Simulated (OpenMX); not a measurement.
# A series of single points on Nd

System: Nd (P6₃/mmc, 2 atoms in the cell).
Method: Kohn-Sham DFT of a periodic cell, PBE, OpenMX 2013 PBE set, spin-polarised (OpenMX 3.8.5).

The 6 runs differ only in the geometry, by an even scaling of the cell at fixed fractional positions. The structure derives from an entry of the Crystallography Open Database.

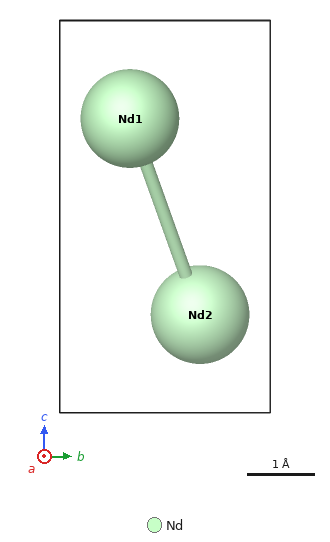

Figure 1. The structure of run 4 (ball-and-stick view of the cell of the calculation, along the a axis; atoms are numbered from 1 in the order of the input). An atom can appear more than once, as a periodic image.

### Input of run 4
```
System.CurrrentDirectory             ./
System.Name                          Nd
DATA.PATH                            ./DFT_DATA13
level.of.stdout                      1
level.of.fileout                     0
Species.Number                       1
<Definition.of.Atomic.Species
  Nd  Nd8.0-s2p2d1f1         Nd_PBE13
Definition.of.Atomic.Species>

Atoms.Number                         2
Atoms.SpeciesAndCoordinates.Unit     FRAC
<Atoms.SpeciesAndCoordinates
    1  Nd    0.6666666667    0.3333333333    0.7500000000   8.500  5.500
    2  Nd    0.3333333333    0.6666666667    0.2500000000   8.500  5.500
Atoms.SpeciesAndCoordinates>

Atoms.UnitVectors.Unit               Ang
<Atoms.UnitVectors
     3.6570000000    0.0000000000    0.0000000000
    -1.8285000000    3.1670549016    0.0000000000
     0.0000000000    0.0000000000    5.9020000000
Atoms.UnitVectors>

scf.XcType                           GGA-PBE
scf.SpinPolarization                 on
scf.ElectronicTemperature            580.226
scf.energycutoff                     400.0
scf.maxIter                          160
scf.EigenvalueSolver                 band
scf.Kgrid                            9 9 5
scf.Mixing.Type                      rmm-diisk
scf.Init.Mixing.Weight               0.01
scf.Min.Mixing.Weight                0.001
scf.Max.Mixing.Weight                0.2
scf.Mixing.History                   40
scf.Mixing.StartPulay                15
scf.criterion                        1.0e-8
scf.stress.tensor                    on
MD.Type                              nomd
Band.dispersion                      on
Band.Nkpath                          9
<Band.kpath
    8   0.000000  0.000000  0.000000    0.500000  0.000000  0.000000  G M
    5   0.500000  0.000000  0.000000    0.333333  0.333333  0.000000  M K
   10   0.333333  0.333333  0.000000    0.000000  0.000000  0.000000  K G
    5   0.000000  0.000000  0.000000    0.000000  0.000000  0.500000  G A
    8   0.000000  0.000000  0.500000    0.500000  0.000000  0.500000  A L
    5   0.500000  0.000000  0.500000    0.333333  0.333333  0.500000  L H
   10   0.333333  0.333333  0.500000    0.000000  0.000000  0.500000  H A
    5   0.500000  0.000000  0.500000    0.500000  0.000000  0.000000  L M
    5   0.333333  0.333333  0.000000    0.333333  0.333333  0.500000  K H
Band.kpath>
```

Command:
```bash
openmx Nd.dat -nt 1 > Nd.std
```

Run 3 has the same physical settings and fractional positions; its lattice vectors (Å) are:
```
   3.632456    0.000000    0.000000
  -1.816228    3.145799    0.000000
   0.000000    0.000000    5.862388
```

### Results, with one run withheld

```csv
run,volume per atom (Å³),"free energy per atom, from the lowest run given (meV)"
1,32.128,13.12
2,32.811,6.41
3,33.495,?
4,34.178,0.01
5,34.862,0.00
6,36.229,5.45
```

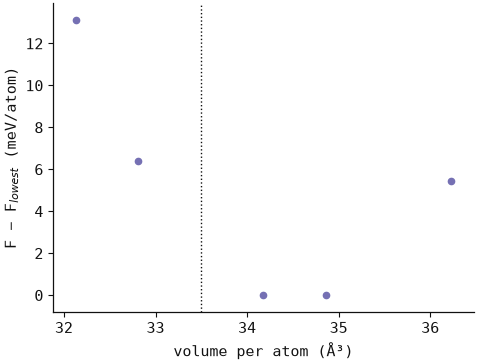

Figure 2. Free energy per atom of the runs given; the dotted line marks run 3.

What should run 3 give?

A cubic polynomial in V^(−2/3) (the Birch–Murnaghan form), fitted to the 5 runs given, misses them by at most 0.01 meV per atom. With x = V^(−2/3) − 0.09530 Å⁻², it reads F = 0.37876 + 1247.3 x + 6.256e+05 x² − 2.8264e+06 x³ (meV per atom). At run 3 it gives 2.10 meV per atom, and the run itself gives 2.10. The fit has its minimum at 34.527 Å³ per atom, where V d²F/dV² gives 23.3 GPa. Cell shape and fractional positions are held, so this is the stiffness under even scaling; the relaxed bulk modulus wasn't computed.

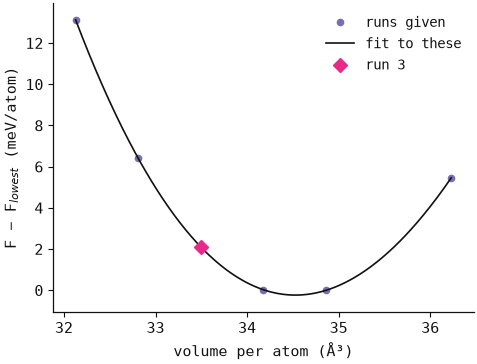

Figure 3. The fit and the withheld run.

### Some lines of the output (run 3)
```
[...]
  Cell_Volume =    452.066515960201 (Bohr^3)
        Total energy (Hartree) at MD = 1
   kloop=0
   kloop=1
   kloop=202
```

Notes: With a small basis of atomic orbitals these values can differ much from converged plane-wave results.

Wall time of the runs with 2 atoms in the input: PBE single point (5 runs), 6.7 to 7.9 min each; PBE band structure, 7.3 min. They ran on one thread of Arm Neoverse V1. This isn't a like-for-like benchmark. The hosts were shared with other jobs, which can slow a run.
